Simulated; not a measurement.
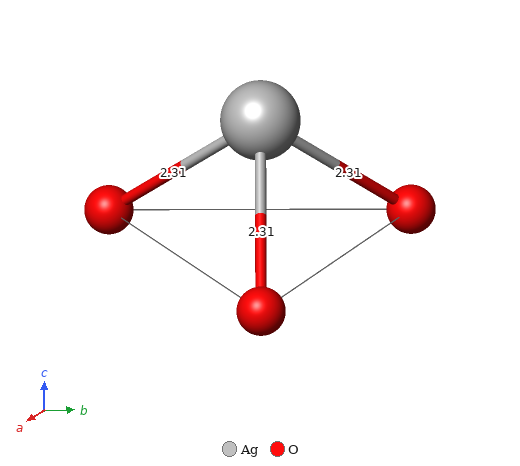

Coordination of Ag in Ag2O (P-3m1); bond lengths in Å. The shape measure S (0 to 100) is the computed least-squares distance from an ideal polyhedron; S = 0 means ideal. Origin: a calculation's input that goes back to an entry of the Crystallography Open Database (an earlier step may have relaxed or displaced it).

What geometry does the central atom have?

Answer. AgO3: an essentially ideal trigonal pyramid (coordination number 3, S = 0.07; next best trigonal plane, S = 12.8).

Cost: the HSE06 single point behind this (3 atoms in its input) needed 22 s on 4 threads of Arm Neoverse V1, with a peak memory of 0.76 GiB. The host was shared with other jobs. The program was a development build.
